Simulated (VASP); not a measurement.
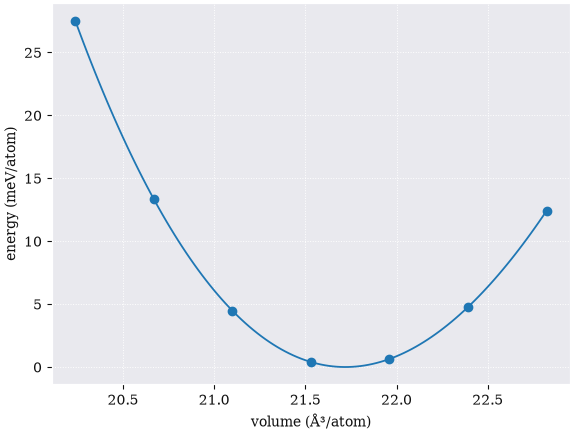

The picture above shows the energy against volume.

How it was computed, with VASP 6.6.1: plane-wave DFT, no spin polarisation; energies at scaled volumes of the given cell, shape and fractions fixed, counted from the fit's minimum, third-order Birch-Murnaghan fit. Level: PBEsol.

Question: For which of these solids was it computed?
A. MgS, P6_3mc (No. 186)
B. CuAu, P4/mmm (No. 123)
C. As, R-3m (No. 166)

Answer: C, As: energy from 0.40 meV/atom to 27.52 meV/atom, V0 21.72 Å³/atom, B0 77.3 GPa. The others give: CuAu, energy from 0.07 meV/atom to 46.37 meV/atom, V0 14.22 Å³/atom, B0 173 GPa; MgS, energy from 0.17 meV/atom to 16.47 meV/atom, V0 22.52 Å³/atom, B0 58.4 GPa.

For As, limits of the calculation: the atomic fractions, and in a volume scan the shape, are frozen while scaling, which makes layered, chain and framework solids too stiff.

For CuAu, limits of the calculation: spin-orbit coupling left out, heavy elements; the atomic fractions, and in a volume scan the shape, are frozen while scaling, which makes layered, chain and framework solids too stiff.

For MgS, limits of the calculation: the atomic fractions, and in a volume scan the shape, are frozen while scaling, which makes layered, chain and framework solids too stiff.

Wall-clock times with 2 to 4 atoms in the input: PBEsol equation of state (20 runs), 12 s to 3.9 min each; PBEsol single point (3 runs), 13 to 33 s each. They ran on one MPI rank of various AMD EPYC and Intel Xeon processors. Launch command: `mpirun -np 1 vasp_std > vasp.out`. This isn't a like-for-like benchmark. The hosts were shared, so the times are rough.
